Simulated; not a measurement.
**Density-of-states calculation of LaSF (part 1 of 2)**

System: LaSF (P4/nmm, 6 atoms in the cell).
Method: DFT PBE, spin-orbit coupling, plane waves, PAW.

The structure derives from an entry of the Crystallography Open Database. Figures and captions count atoms from 1; the log counts them from 0 in places.

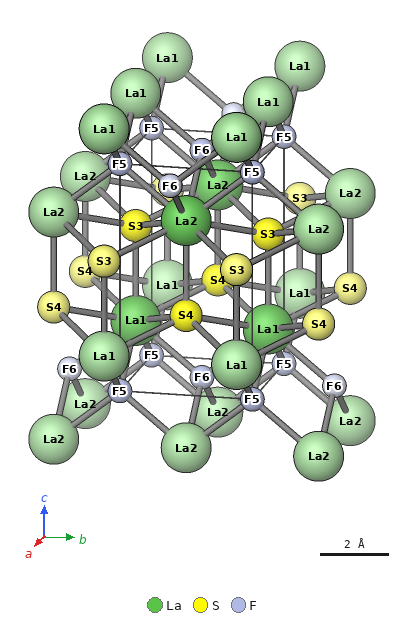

*The structure as given in the input (ball-and-stick view of the cell of the calculation, seen slightly off an axis; neighbours outside the cell are drawn fainter; atoms are numbered from 1 in the order of the input).*

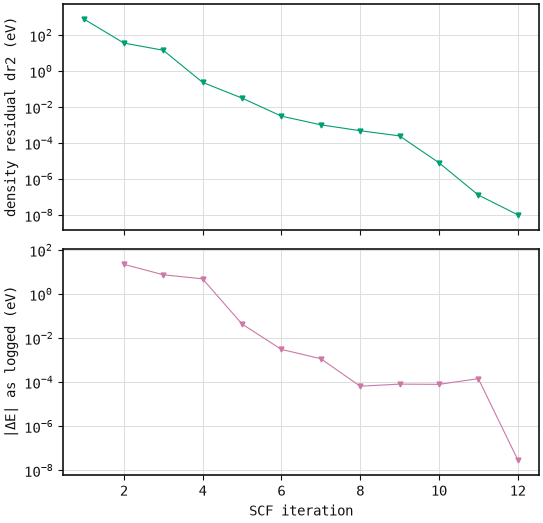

*Convergence of the self-consistent field: density residual dr2 and size of the energy change against the SCF iteration.*

The residual falls at every step.

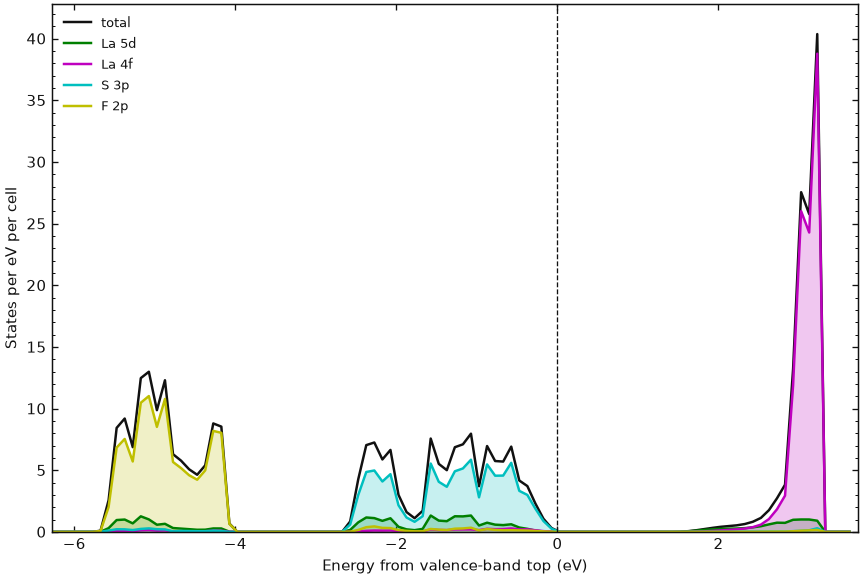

*Density of states (projected on Löwdin-orthogonalised atomic shells), with energies from the valence-band top.*

There is a gap of 1.45 eV on the k-point mesh.

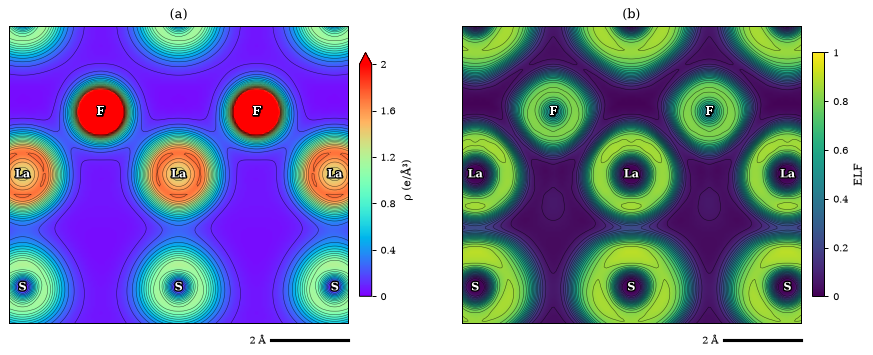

*(a) valence electron density; (b) electron localisation function on the (010) plane of the conventional cell.*

La–F (2.60 Å): ρ is about 0.27 e/Å³ halfway, with its minimum of 0.23 e/Å³ about 1.4 Å from La; the ELF is about 0.15 at the midpoint (a largely ionic contact). La–S (2.93 Å): the density is about 0.26 e/Å³ at the midpoint; the ELF peaks at about 0.90 in the valence shell of S, 0.9 Å from its nucleus, and drops to about 0.20 between the two atoms. Away from the nuclei the density in this plane falls to 0.03 e/Å³ at its lowest. The strong features right at La lie inside the PAW spheres (semicore, d or f shells) and say nothing about bonding. The fields are those of the smooth PAW valence density.

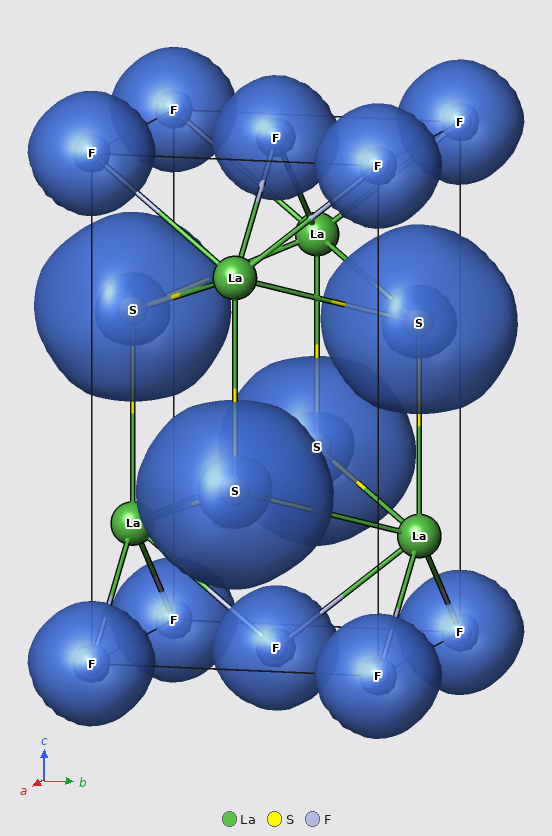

*Isosurface of the electron localisation function at 0.65 (blue), seen slightly off an axis. Only the valence region is drawn (cores and ρ < 0.01 e/Å³ removed). Sticks mark near contacts. The outline is the cell set on symmetry axes.*

Along the contacts the grid gives the following. La–S (2.93 Å): the ELF peaks at about 0.90 in the valence shell of S, 0.9 Å from its nucleus, and drops to about 0.20 between the two atoms.

The input that produced these results follows, with the program's output.

### Input file
```yaml
crystal:
  lattice:
    - [4.0566081407, 0.0, 0.0]
    - [0.0, 4.0566081407, 0.0]
    - [0.0, 0.0, 7.0257738535]
  atoms:
    - { symbol: La, position: [0.5, 0.0, 0.2316888495] }
    - { symbol: La, position: [0.0, 0.5, 0.7683111505] }
    - { symbol: S, position: [0.5, 0.0, 0.6494198756] }
    - { symbol: S, position: [0.0, 0.5, 0.3505801244] }
    - { symbol: F, position: [0.0, 0.0, 0.0] }
    - { symbol: F, position: [0.5, 0.5, 0.0] }
basis:
  ecutwfc: 420
  ecutrho_ratio: 4
kpoints:
  mp_grid: { grid: [8, 8, 4] }
hamiltonian:
  xc: pbe
scf:
  occupations: { method: gaussian, width: 0.05 }
output:
  forces: true
  stress: true
  eigenvalues: true
  populations: true
  hubbard: { sites: [{ species: La, l: f }] }
  dos: { projected: true, de: 0.02 }
  write_density: true
  write_potential: true
  elf: true
  volumetric_format: npy
magnetization:
  noncollinear: true
  spin_orbit: true
```

Command:
```bash
dft run input.yaml --threads 4 --pin off --max-ram 8192MiB --backend cpu --events-out ev --progress --plain --runs-dir out
```

### What the program printed
```
La: projections on atomic orbitals take those of the free atom [Kr 4d10] 4f0 5s2 5p6 5d1 6s2, of charge +0.00 (hamiltonian.pseudopotentials.projection_atoms); the dataset's partial waves leave at most 8.5e-6 of an orbital's norm unspanned inside its sphere
Engine: dft, x86_64-unknown-linux-gnu
Pseudopotentials: kind: paw_fr
Pseudopotential: La, paw_fr, valence charge 11, recommended cutoff 420 eV (normal), La.paw#standard-fr
Pseudopotential: S, paw_fr, valence charge 6, recommended cutoff 420 eV (normal), S.paw#standard-fr
Pseudopotential: F, paw_fr, valence charge 7, recommended cutoff 420 eV (normal), F.paw#standard-fr
Functional definition: PBE
  parameter kappa = 0.804
  parameter beta = 0.06672455060314922
  exchange = pbe_x(kappa = kappa, mu = beta*pi^2/3)
  correlation = pbe_c(beta = beta)
non-collinear run that drives no moment, with spin-orbit: no starting moment large enough to seed its density (crystal.atoms[].spin), no starting occupations that ask for one, no magnetisation constraint and no magnetic field, so the semilocal B_xc is pinned to zero
Crystal: 6 atoms, lattice volume = 115.617 Å³
Basis set: ecut = 420 eV, 2255 PW (Γ), exchange–correlation on 60×60×96 points (8 copies of the dense FFT grid, shifted against one another)
Bands: 60, of which v1, the nominal top of the filled ones, is band 48 counted from 1 (47 counted from 0)
Symmetry: 16 space group operations + 16 with time reversal
Magnetic group: BNS 129.412 (UNI 1072), of the structure as read, at distance tolerance 4.9e-5 Å
k-points: 45 of 256
Projection manifold: j_resolved (fully-relativistic pseudo-atomic orbitals)
Non-local potential: La, projectors of the file, l = 0: 3, l = 1: 4, l = 2: 4, l = 3: 6
Non-local potential: S, projectors of the file, l = 0: 2, l = 1: 4, l = 2: 4
Non-local potential: F, projectors of the file, l = 0: 2, l = 1: 4, l = 2: 2
PAW form: soft (Blöchl's): semilocal exchange-correlation on the pseudo side does not see the compensation charge
PAW one-centre angular grid: La, 590 points (default); XC on 64 Gauss nodes
PAW one-centre angular grid: S, 110 points (default); XC on 64 Gauss nodes
PAW one-centre angular grid: F, 110 points (default); XC on 64 Gauss nodes
Initial density: superposition of atomic densities (chi_scale 0.1, normalization cell, long waves kept (reshape's long-wave potential 0.33 eV rms))
Initial wavefunctions: pseudopotential atomic-orbital guess
Functional: x = pbe(κ = 0.804, μ = 0.2195149727645171), c = pbe(β = 0.06672455060314922)
```

The PBE single point with spin-orbit coupling behind this (6 atoms in its input) needed 10 s of wall time on 4 threads of AMD EPYC 9R45 (Zen 5), with a peak memory of 1.2 GiB. The host was shared, so the time is rough. The program was a development build.
